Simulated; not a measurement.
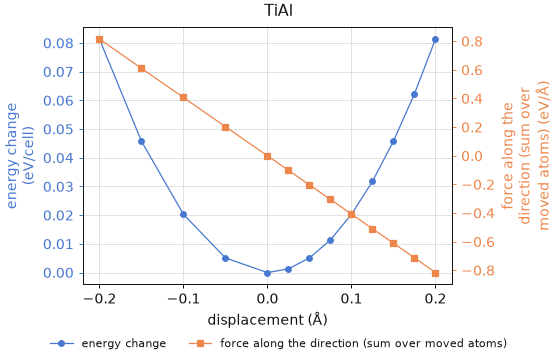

The figure shows the energy change and force along the direction (sum over moved atoms) against displacement for TiAl, space group P4/mmm (No. 123).

The given structure:
```xyz
2
Lattice="2.8373 0.0000 0.0000 0.0000 2.8373 0.0000 0.0000 0.0000 4.0591" Properties=species:S:1:pos:R:3 pbc="T T T"
Ti    0.0000    0.0000    0.0000
Al    1.4186    1.4186    2.0295
```

Method: all atoms of one element of a crystal moved along a line, all else fixed, by plane-wave density functional theory with PAW datasets, free energies less that of the undisturbed cell; scalar-relativistic. Level: LDA, no spin polarisation.

wave cutoff 420 eV; k mesh 8×8×6; occupations Gaussian; smearing width 0.15 eV; k shift (0, 0, 0) (mesh steps); start as given; moved element Ti; direction (−0.7071, −0.7071, 0) (Cartesian unit vector).

The points at displacement −0.15, −0.05, 0.1 and 0.2 follow from computed ones by symmetry.

Q: Is the given structure stable along this path?

A: Yes: the energy rises on both sides of the starting structure, which is therefore a minimum along this path.

Q: How does the force along the direction (sum over moved atoms) vary with displacement?

A: It falls from 0.82 eV/Å at displacement −0.200 Å to −0.82 eV/Å at 0.200 Å, and changes sign near 0.000 Å.

Q: What does the calculation give for the harmonic force constant k (E = k x²/2 near the start)?

A: 4.06 eV/Å².

Caveats: coarse k mesh; reference crystal is not relaxed.

Timing: 9 of the runs behind this (LDA single point; inputs of 2 atoms) took 0.9 to 2.2 s of wall time each (median 1.6 s), on one thread of Intel Xeon 6975P-C (Granite Rapids). Launch command: `dft run input.yaml --threads 1 --pin off --max-ram 2560MiB --backend cpu --events-out ev --progress --plain --runs-dir out`. The hosts were shared, so the times are rough. The program was a development build.
